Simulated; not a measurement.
Field-gradient calculation, with input and output: NaCaAlSi2O7 (part 1 of 2)

The run: field-gradient calculation of NaCaAlSi2O7 (P2₁, 24 atoms in the cell). Method and program: DFT, r2SCAN, plane waves, PAW.

The structure derives from a Materials Project entry. The run did not end well. Figures and captions count atoms from 1; the log counts them from 0 in places.

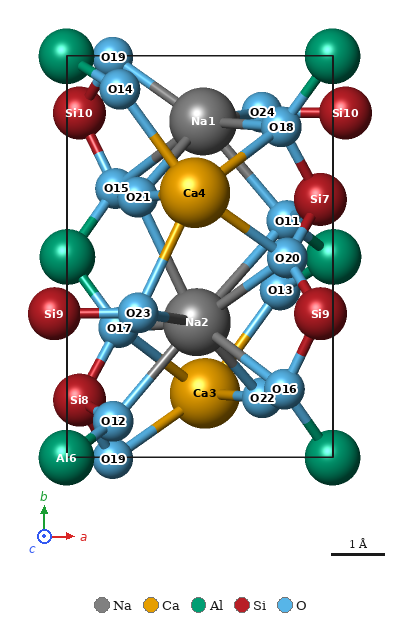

Figure 1. The structure (ball-and-stick view of the cell of the calculation, along the c axis; atoms are numbered from 1 in the order of the input).

**The input**
```yaml
crystal:
  lattice:
    - [5.112616, 0.0, 0.0]
    - [0.0, 7.710075, 0.0]
    - [-0.173277, 0.0, 7.721426]
  atoms:
    - { symbol: Na, position: [0.511916, 0.836742, 0.420432] }
    - { symbol: Na, position: [0.488084, 0.336742, 0.579568] }
    - { symbol: Ca, position: [0.519088, 0.159185, 0.099203] }
    - { symbol: Ca, position: [0.480912, 0.659185, 0.900797] }
    - { symbol: Al, position: [0.001774, 0.499161, 0.249727] }
    - { symbol: Al, position: [0.998226, 0.999161, 0.750273] }
    - { symbol: Si, position: [0.952452, 0.642518, 0.610995] }
    - { symbol: Si, position: [0.047548, 0.142518, 0.389005] }
    - { symbol: Si, position: [0.953073, 0.357775, 0.895857] }
    - { symbol: Si, position: [0.046927, 0.857775, 0.104143] }
    - { symbol: O, position: [0.826373, 0.589764, 0.421372] }
    - { symbol: O, position: [0.173627, 0.089764, 0.578628] }
    - { symbol: O, position: [0.801074, 0.416928, 0.075423] }
    - { symbol: O, position: [0.198926, 0.916928, 0.924577] }
    - { symbol: O, position: [0.182784, 0.669724, 0.153641] }
    - { symbol: O, position: [0.817216, 0.169724, 0.846359] }
    - { symbol: O, position: [0.194665, 0.323328, 0.326677] }
    - { symbol: O, position: [0.805335, 0.823328, 0.673323] }
    - { symbol: O, position: [0.171817, 0.996777, 0.249937] }
    - { symbol: O, position: [0.828183, 0.496777, 0.750063] }
    - { symbol: O, position: [0.265513, 0.648243, 0.626626] }
    - { symbol: O, position: [0.734487, 0.148243, 0.373374] }
    - { symbol: O, position: [0.267209, 0.359855, 0.912973] }
    - { symbol: O, position: [0.732791, 0.859855, 0.087027] }
kpoints:
  mp_grid: { grid: [5, 3, 3] }
scf:
  occupations: { method: tetrahedron_uncorrected }
  algorithm: density_mixing
hamiltonian:
  xc: r2scan
  pseudopotentials: { kind: paw }
output:
  forces: true
  stress: true
  populations: true
  efg:
    quadrupole_moments_barn: { Na: 0.104, Ca: -0.0408, Al: 0.1466, O: -0.02558 }
    contact_densities: true
  write_density: true
  write_potential: true
  elf: true
  volumetric_format: npy
```

Machine: 1 thread of Arm Neoverse V1, 24 GiB of memory available, shared host.

Launched with:
```bash
dft run input.yaml --threads 1 --pin off --max-ram 2560MiB --backend cpu --events-out ev --progress --plain --runs-dir out
```

**The program's output**
```
band count auto-derived: 98 (N_el = 144.0; filled up to band 72; 96 by the electrons, moments and atoms)
Engine: dft, aarch64-unknown-linux-gnu
Pseudopotentials: kind: paw
Pseudopotential: Na, paw, valence charge 9, recommended cutoff 500 eV (meta_gga), Na.paw
Pseudopotential: Ca, paw, valence charge 10, recommended cutoff 500 eV (meta_gga), Ca.paw
Pseudopotential: Al, paw, valence charge 3, recommended cutoff 500 eV (meta_gga), Al.paw
Pseudopotential: Si, paw, valence charge 4, recommended cutoff 500 eV (meta_gga), Si.paw
Pseudopotential: O, paw, valence charge 6, recommended cutoff 500 eV (meta_gga), O.paw
Functional definition: r2SCAN
  parameter k0 = 0.174
  parameter k1 = 0.065
  parameter a1 = 4.9479
  exchange = r2scan_x(k0 = k0, k1 = k1, a1 = a1)
  correlation = r2scan_c
Crystal: 24 atoms, lattice volume = 304.368 Å³
Basis set: ecut = 500 eV, 7717 PW (Γ), exchange–correlation on 160×240×240 points (64 copies of the dense FFT grid, shifted against one another)
Bands: 98, of which v1, the nominal top of the filled ones, is band 72 counted from 1 (71 counted from 0)
Symmetry: 2 space group operations
Space group: P21 (ITA 4), of the structure as read, at distance tolerance 6.7e-5 Å
k-points: 16 of 45 (time reversal used)
Non-local potential: Na, projectors of the file, l = 0: 3, l = 1: 2, l = 2: 1
Non-local potential: Ca, projectors of the file, l = 0: 3, l = 1: 2, l = 2: 2
Non-local potential: Al, projectors of the file, l = 0: 2, l = 1: 2, l = 2: 1
Non-local potential: Si, projectors of the file, l = 0: 2, l = 1: 2, l = 2: 2
Non-local potential: O, projectors of the file, l = 0: 2, l = 1: 2, l = 2: 1
PAW form: soft (Blöchl's): semilocal exchange-correlation on the pseudo side does not see the compensation charge
PAW frozen core: Na, regenerated for the run's functional (the file was generated under x = pbe(κ = 0.804, μ = 0.2195149727645171), c = pbe(β = 0.06672455060314922))
PAW frozen core: Ca, regenerated for the run's functional (the file was generated under x = pbe(κ = 0.804, μ = 0.2195149727645171), c = pbe(β = 0.06672455060314922))
PAW frozen core: Al, regenerated for the run's functional (the file was generated under x = pbe(κ = 0.804, μ = 0.2195149727645171), c = pbe(β = 0.06672455060314922))
PAW frozen core: Si, regenerated for the run's functional (the file was generated under x = pbe(κ = 0.804, μ = 0.2195149727645171), c = pbe(β = 0.06672455060314922))
PAW frozen core: O, regenerated for the run's functional (the file was generated under x = pbe(κ = 0.804, μ = 0.2195149727645171), c = pbe(β = 0.06672455060314922))
PAW one-centre angular grid: Na, 302 points (default); XC on 339 of its mesh's 2595 points in the sphere
PAW one-centre angular grid: Ca, 302 points (default); XC on 160 Gauss nodes
PAW one-centre angular grid: Al, 302 points (default); XC on 160 Gauss nodes
PAW one-centre angular grid: Si, 302 points (default); XC on 160 Gauss nodes
PAW one-centre angular grid: O, 302 points (default); XC on 160 Gauss nodes
Initial density: superposition of atomic densities (neutral atoms: chi_scale 0, normalization atom), corrected by the library's trained network
Initial wavefunctions: pseudopotential atomic-orbital guess
Functional: x = r2scan, c = r2scan; τ floored in thin density (d = 2e-4 eV/Å³)
SCF iter   1: F=—  HF=-18255.041855 eV  |F-HF|=—  |Δ(HF+E_count)|=         —  Δρ=8.00e-3  dr2=1.99e-1  dr2_τ=1.45e0  ethr=1.77e-3  ⟨swp⟩=8.5  Hψ=8242  notcnv=0  defer=217
preconditioner: auto → Resta (q_TF=auto, 2.408 Å⁻¹)  ε∞=2.8  [insulator: Δε(μ)=5.337 eV  Ē_g=18.475 eV  n_scr=66 (ndim 8)  ℏωp=24.8 eV  f_vac=0.062  ε∞_Penn≈2.8]
SCF iter   2: F=—  HF=-18255.661676 eV  |F-HF|=—  |Δ(HF+E_count)|=   6.20e-1  Δρ=4.64e-3  dr2=4.04e-2  dr2_τ=5.02e-3  ethr=1.38e-4  ⟨swp⟩=3.0  Hψ=3055  notcnv=0  defer=336
SCF iter   3: F=—  HF=-18255.656351 eV  |F-HF|=—  |Δ(HF+E_count)|=   5.32e-3  Δρ=1.32e-3  dr2=4.49e-3  dr2_τ=6.28e-4  ethr=2.81e-5  ⟨swp⟩=2.6  Hψ=2011  notcnv=0  defer=336
SCF iter   4: F=—  HF=-18255.655793 eV  |F-HF|=—  |Δ(HF+E_count)|=   5.58e-4  Δρ=5.30e-4  dr2=5.81e-4  dr2_τ=1.28e-4  ethr=3.12e-6  ⟨swp⟩=3.1  Hψ=2121  notcnv=0  defer=336
SCF iter   5: F=—  HF=-18255.655713 eV  |F-HF|=—  |Δ(HF+E_count)|=   8.01e-5  Δρ=1.30e-4  dr2=3.33e-5  dr2_τ=5.30e-6  ethr=4.03e-7  ⟨swp⟩=2.8  Hψ=2077  notcnv=0  defer=336
SCF iter   6: F=—  HF=-18255.655499 eV  |F-HF|=—  |Δ(HF+E_count)|=   2.14e-4  Δρ=3.99e-5  dr2=4.02e-6  dr2_τ=5.35e-7  ethr=2.31e-8  ⟨swp⟩=2.7  Hψ=2529  notcnv=0  defer=336
SCF iter   7: F=—  HF=-18255.655499 eV  |F-HF|=—  |Δ(HF+E_count)|=   2.27e-7  Δρ=1.07e-5  dr2=3.38e-7  dr2_τ=3.46e-8  ethr=2.79e-9  ⟨swp⟩=2.2  Hψ=2180  notcnv=0  defer=336
SCF iter   8: F=-18255.655499 eV  HF=-18255.655499 eV  |F-HF|=4.98e-8  |Δ(HF+E_count)|=   9.36e-8  Δρ=5.59e-6  dr2=8.43e-8  dr2_τ=1.03e-8  ethr=6.94e-11  ⟨swp⟩=14.7  Hψ=12463  notcnv=0
SCF 1 converged in 8 iterations: F = -18255.655499 eV  dr2 = 8.43e-8
  greatest PAW one-centre occupation: 1.000 electrons in one spin orbital (limit 2), on the Na atom at site 1 (counted from 0), in its partial waves of l = 0
```

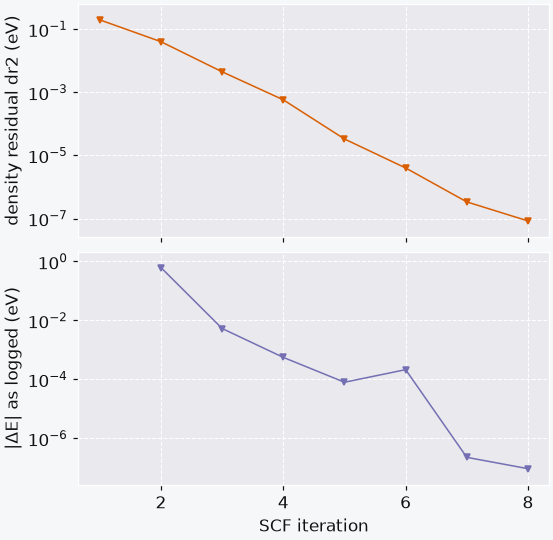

Figure 2. Convergence of the self-consistent field: density residual dr2 and size of the energy change against the SCF iteration. The residual falls at every step. The field converged; the run failed or was cut off later.

```
SCF converged after 8 iterations
Free energy (F): -18255.655499 eV
Harris-Foulkes:  -18255.655499 eV  (|F-HF|=4.98e-8)
Internal energy: -18255.655499 eV  (E = F + TS)
E sigma→0 (E₀):  -18255.655499 eV
Fermi energy:    3.765220 eV
--- Per-component energies (eV) ---
  E_band       = -1043.096379
  E_kinetic    = 3530.422883
  E_local      = -9716.123121  (includes V_loc(G=0)·N_el)
  E_nonlocal   = 1130.160822
  E_hartree    = 3454.767685
  E_xc         = -1671.588103
  E_vxc        = -2270.912002  (∫ρ·V_xc dr)
  E_paw        = -7534.475469  (= ΣΔE_a)
  E_vpaw       = -772.069501  (= ΣTr[D̂ρ^β])
  E_aug_tail   = 0.014643  (compensation charges beyond the density's cutoff)
  E_vtau       = 145.862101  (kinetic-family band-sum trace: ∫τ·v_τ [+ j·A + Jᵃ·Aᵃ] dr)
  E_ewald      = -7447.467853
  E_core_change = -1.366986  (= ΣΔE_core)
  E_smearing   = -0.000000  (= −TS)
  E_closure    = 0.000000  (closes the sum)
  Σ components = -18255.655499   (vs F -18255.655499, Δ=0.00e0)
--- Forces (eV/Å), atoms counted from 1 ---
  atom   1  Na    -0.02939681    -0.02114688     0.05497547
  atom   2  Na     0.02939681    -0.02114688    -0.05497547
  atom   3  Ca    -0.04116955    -0.03031149    -0.07996163
  atom   4  Ca     0.04116955    -0.03031149     0.07996163
  atom   5  Al    -0.00029414     0.02168941    -0.02605400
  atom   6  Al     0.00029414     0.02168941     0.02605400
  atom   7  Si     0.15535706     0.02091871     0.08375647
  atom   8  Si    -0.15535706     0.02091871    -0.08375647
  atom   9  Si     0.07304867     0.00952793     0.00529014
  atom  10  Si    -0.07304867     0.00952793    -0.00529014
  atom  11  O      0.32031517     0.02609492     0.19410760
  atom  12  O     -0.32031517     0.02609492    -0.19410760
  atom  13  O      0.36424237     0.00331295    -0.21028103
  atom  14  O     -0.36424237     0.00331295     0.21028103
  atom  15  O     -0.31017657     0.22257637    -0.07170064
  atom  16  O      0.31017657     0.22257637     0.07170064
  atom  17  O     -0.36668509    -0.24940143     0.03069937
  atom  18  O      0.36668509    -0.24940143    -0.03069937
  atom  19  O     -0.25831511     0.00775373    -0.01068514
  atom  20  O      0.25831511     0.00775373     0.01068514
  atom  21  O     -0.59105400    -0.01628540     0.00350699
  atom  22  O      0.59105400    -0.01628540    -0.00350699
  atom  23  O     -0.72498534     0.00527540    -0.00605147
  atom  24  O      0.72498534     0.00527540     0.00605147
  max |Σ_I F_I| component: 8.45e-6 eV/Å
--- Stress (GPa, compression-positive) ---
       -5.416399      -0.000000       0.026648
       -0.000000      -4.836682      -0.000000
        0.026687      -0.000000      -4.707841
  P = ⅓ Tr σ = -4.9870 GPa (-49.870 kbar)
--- PAW observables at the nuclei: V_zz in 10²¹ V/m², potentials from the cell's mean, atoms counted from 1 ---
  atom   1  Na V_zz =    -0.612990   η = 0.4372   by run symmetry: allowed   C_q = -1.5415 MHz
            electrostatic potential = -979.558151 V   contact ρ = 5892.248643 e/Å³
  atom   2  Na V_zz =    -0.612990   η = 0.4372   by run symmetry: allowed   C_q = -1.5415 MHz
            electrostatic potential = -979.558151 V   contact ρ = 5892.248643 e/Å³
  atom   3  Ca V_zz =    -2.510631   η = 0.2505   by run symmetry: allowed   C_q = +2.4768 MHz
            electrostatic potential = -2212.579153 V   contact ρ = 41202.883447 e/Å³
  atom   4  Ca V_zz =    -2.510631   η = 0.2505   by run symmetry: allowed   C_q = +2.4768 MHz
            electrostatic potential = -2212.579153 V   contact ρ = 41202.883447 e/Å³
  atom   5  Al V_zz =    +1.903772   η = 0.0629   by run symmetry: allowed   C_q = +6.7484 MHz
            electrostatic potential = -1226.735951 V   contact ρ = 10062.062189 e/Å³
  atom   6  Al V_zz =    +1.903772   η = 0.0629   by run symmetry: allowed   C_q = +6.7484 MHz
            electrostatic potential = -1226.735951 V   contact ρ = 10062.062189 e/Å³
  atom   7  Si V_zz =    +3.303311   η = 0.9938   by run symmetry: allowed
            electrostatic potential = -1355.978836 V   contact ρ = 12781.269344 e/Å³
  atom   8  Si V_zz =    +3.303311   η = 0.9938   by run symmetry: allowed
            electrostatic potential = -1355.978836 V   contact ρ = 12781.269344 e/Å³
  atom   9  Si V_zz =    -3.173024   η = 0.5123   by run symmetry: allowed
            electrostatic potential = -1355.749327 V   contact ρ = 12781.333191 e/Å³
  atom  10  Si V_zz =    -3.173024   η = 0.5123   by run symmetry: allowed
            electrostatic potential = -1355.749327 V   contact ρ = 12781.333191 e/Å³
  atom  11  O  V_zz =    +5.863739   η = 0.3621   by run symmetry: allowed   C_q = -3.6268 MHz
            electrostatic potential = -620.807094 V   contact ρ = 2149.747985 e/Å³
  atom  12  O  V_zz =    +5.863739   η = 0.3621   by run symmetry: allowed   C_q = -3.6268 MHz
            electrostatic potential = -620.807094 V   contact ρ = 2149.747985 e/Å³
  atom  13  O  V_zz =    +5.157350   η = 0.4458   by run symmetry: allowed   C_q = -3.1899 MHz
            electrostatic potential = -620.488624 V   contact ρ = 2149.892895 e/Å³
  atom  14  O  V_zz =    +5.157350   η = 0.4458   by run symmetry: allowed   C_q = -3.1899 MHz
            electrostatic potential = -620.488624 V   contact ρ = 2149.892895 e/Å³
  atom  15  O  V_zz =    +5.416435   η = 0.5417   by run symmetry: allowed   C_q = -3.3502 MHz
            electrostatic potential = -620.576173 V   contact ρ = 2149.814013 e/Å³
  atom  16  O  V_zz =    +5.416435   η = 0.5417   by run symmetry: allowed   C_q = -3.3502 MHz
            electrostatic potential = -620.576173 V   contact ρ = 2149.814013 e/Å³
  atom  17  O  V_zz =    +5.525938   η = 0.4692   by run symmetry: allowed   C_q = -3.4179 MHz
            electrostatic potential = -620.725172 V   contact ρ = 2149.854187 e/Å³
  atom  18  O  V_zz =    +5.525938   η = 0.4692   by run symmetry: allowed   C_q = -3.4179 MHz
            electrostatic potential = -620.725172 V   contact ρ = 2149.854187 e/Å³
  atom  19  O  V_zz =    +7.258615   η = 0.3773   by run symmetry: allowed   C_q = -4.4896 MHz
            electrostatic potential = -619.938982 V   contact ρ = 2149.272065 e/Å³
  atom  20  O  V_zz =    +7.258615   η = 0.3773   by run symmetry: allowed   C_q = -4.4896 MHz
            electrostatic potential = -619.938982 V   contact ρ = 2149.272065 e/Å³
  atom  21  O  V_zz =    +4.279420   η = 0.0892   by run symmetry: allowed   C_q = -2.6469 MHz
            electrostatic potential = -621.709741 V   contact ρ = 2151.248837 e/Å³
  atom  22  O  V_zz =    +4.279420   η = 0.0892   by run symmetry: allowed   C_q = -2.6469 MHz
            electrostatic potential = -621.709741 V   contact ρ = 2151.248837 e/Å³
  atom  23  O  V_zz =    +4.524050   η = 0.3218   by run symmetry: allowed   C_q = -2.7982 MHz
            electrostatic potential = -621.395022 V   contact ρ = 2151.284650 e/Å³
  atom  24  O  V_zz =    +4.524050   η = 0.3218   by run symmetry: allowed   C_q = -2.7982 MHz
            electrostatic potential = -621.395022 V   contact ρ = 2151.284650 e/Å³
--- Band table (eV; the first three rows and the last of 16) ---
```

Run time: the run behind this (24 atoms in its input) was stopped at its time limit after 2.7 min of wall time on one thread of Arm Neoverse V1. The machine was shared, and the program was a development build.
